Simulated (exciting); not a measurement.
## AlNi: 7 runs along one coordinate

System: AlNi (2 atoms in the cell).
Method: Kohn-Sham DFT of a periodic cell, PBE, all-electron LAPW+lo, shipped species files, spin-polarised (exciting sodium).

The 7 runs differ only in the geometry, by an even scaling of the cell at fixed fractional positions. The structure derives from an entry of the Crystallography Open Database.

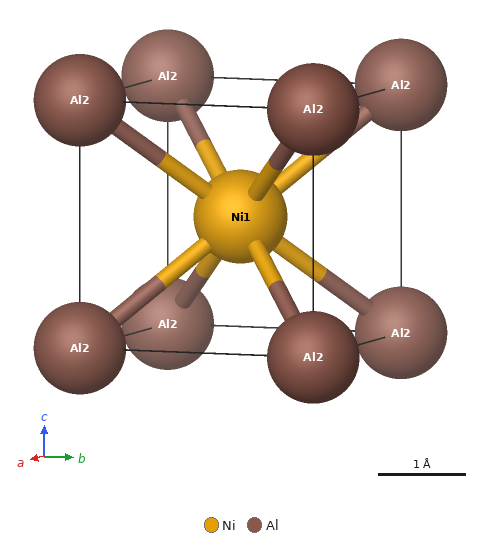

Figure 1. The structure of run 4 (ball-and-stick view of the cell of the calculation, seen slightly off an axis; atoms are numbered from 1 in the order of the input). An atom can appear more than once, as a periodic image.

**Input of run 4**
```
<input>
  <title>AlNi</title>
  <structure speciespath="./" tshift="false">
    <crystal scale="1">
      <basevect>5.444300965047 0.000000000000 0.000000000000</basevect>
      <basevect>0.000000000000 5.444300965047 0.000000000000</basevect>
      <basevect>0.000000000000 0.000000000000 5.444300965047</basevect>
    </crystal>
    <species speciesfile="Ni.xml" rmt="2">
      <atom coord="0.500000000000 0.500000000000 0.500000000000" bfcmt="0 0 -8"/>
    </species>
    <species speciesfile="Al.xml" rmt="2">
      <atom coord="0.000000000000 0.000000000000 0.000000000000" bfcmt="0 0 0"/>
    </species>
  </structure>
  <groundstate do="fromscratch" ngridk="9 9 9" rgkmax="9" gmaxvr="14" lmaxapw="10" lmaxmat="10" lmaxvr="8" xctype="GGA_PBE" stype="Fermi Dirac" swidth="0.00183747" nempty="24" ValenceRelativity="iora*" epsengy="1e-05" epspot="1e-05" maxscl="90" tforce="true" outputlevel="normal">
    <spin reducebf="0.5"/>
  </groundstate>
</input>
```

Command:
```bash
OMP_NUM_THREADS=1 exciting_smp
```

Run 3 has the same physical settings and fractional positions; its lattice vectors (Å) are:
```
   2.861664    0.000000    0.000000
   0.000000    2.861664    0.000000
   0.000000    0.000000    2.861664
```

**Results, with one run withheld**

```tsv
run	volume per atom (Å³)	free energy per atom, from the lowest run given (meV)
1	11.239	34.57
2	11.478	17.18
3	11.717	?
4	11.956	0.42
5	12.196	0.00
6	12.435	3.83
7	12.674	11.96
```

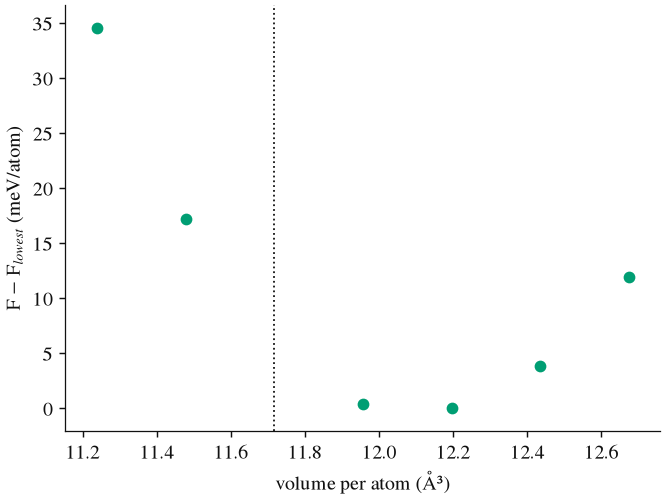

Figure 2. Free energy per atom of the runs given; the dotted line marks run 3.

Estimate the energy of run 3 from the others.

A cubic polynomial in V^(−2/3) (the Birch–Murnaghan form), fitted to the 6 runs given, misses them by at most 0.08 meV per atom. With x = V^(−2/3) − 0.19102 Å⁻², it reads F = 0.20341 + 987.31 x + 3.7823e+05 x² + 4.1131e+05 x³ (meV per atom). At run 3 it gives 6.02 meV per atom, and the run itself gives 5.96. The fit has its minimum at 12.102 Å³ per atom, where V d²F/dV² gives 160 GPa: the bulk modulus at this level, since symmetry fixes the shape and the positions.

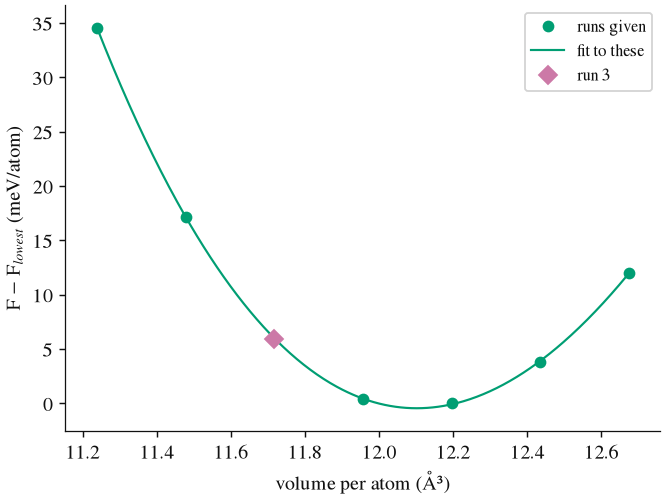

Figure 3. The fit and the withheld run.

**Some lines of the output (run 3)**
```
[...]
 Fermi energy                               :         0.35632577
 DOS at Fermi energy (states/Ha/cell)       :        20.49539870
 Absolute change in total energy   (target) :  0.315140E-04  ( 0.100000E-04)
 Total energy                               :     -1763.70285625
 Fermi energy                               :         0.35632575
 DOS at Fermi energy (states/Ha/cell)       :        20.49539614
 Absolute change in total energy   (target) :  0.132614E-05  ( 0.100000E-04)
 Total energy                               :     -1763.70286109
 Fermi energy                               :         0.35632574
 DOS at Fermi energy (states/Ha/cell)       :        20.49539338
 Absolute change in total energy   (target) :  0.483850E-05  ( 0.100000E-04)
 Total energy                               :     -1763.70284868
 Fermi energy                               :         0.35632578
 DOS at Fermi energy (states/Ha/cell)       :        20.49539804
```

Notes: Points of doubt noted for this run: forces with spin.

Wall time of the runs with 2 atoms in the input: PBE single point, 1.8 min; PBE equation of state (6 runs), 99 s to 2.1 min each. They ran on one thread of Arm Neoverse V1. Each time covers all that its run computed. The hosts were shared with other jobs.
